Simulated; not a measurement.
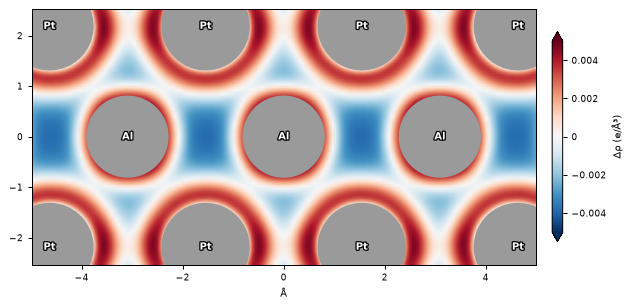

AlPt: difference of two self-consistent densities at the same geometry, ρ(LDA) − ρ(PBE), on the (101) plane of the conventional cell. Grey discs cover the cores, where the PAW densities can't be compared. Cores are masked to 0.8 Å (Al) and 0.9 Å (Pt).

Space group Pm-3m. Spin-orbit coupling, left out here, splits and shifts the levels of such heavy elements, by tenths of an eV up to several eV. The cell comes from a database of computed structures, not from a measurement.

Both runs: unnamed code, scalar-relativistic, plane waves and PAW, same cutoff, k-points and PAW files (made with PBE).

```xyz
2
Lattice="3.0915 0.0000 0.0000 0.0000 3.0915 0.0000 0.0000 0.0000 3.0915" Properties=species:S:1:pos:R:3 pbc="T T T"
Al    0.0000    0.0000    0.0000
Pt    1.5458    1.5458    1.5458
```

> What differs between the two levels of theory?

Against PBE, and outside the masked cores, the largest gain, 0.005 e/Å³, lies 1.0 Å from a platinum nucleus, and the largest loss, 0.004 e/Å³, lies 1.5 Å from an aluminium nucleus and 2.2 Å from a platinum one.
Bader charges are Al +2.03 and Pt −2.03 e with PBE and Al +1.95 and Pt −1.95 e with LDA. Among metals such charges hang on how the charge between the atoms is shared out.
At this volume the pressure is 0 GPa with PBE and −10 GPa with LDA.

Run times: of two timed runs behind this (inputs of 2 atoms), the shorter took 6.7 s of wall time and the longer 7.1 s, on 2 threads of Arm Neoverse V1. Launch command: `dft run input.yaml --threads 2 --pin off --max-ram 5120MiB --backend cpu --events-out ev --progress --plain --runs-dir out`. The hosts were shared with other jobs. The program was a development build.
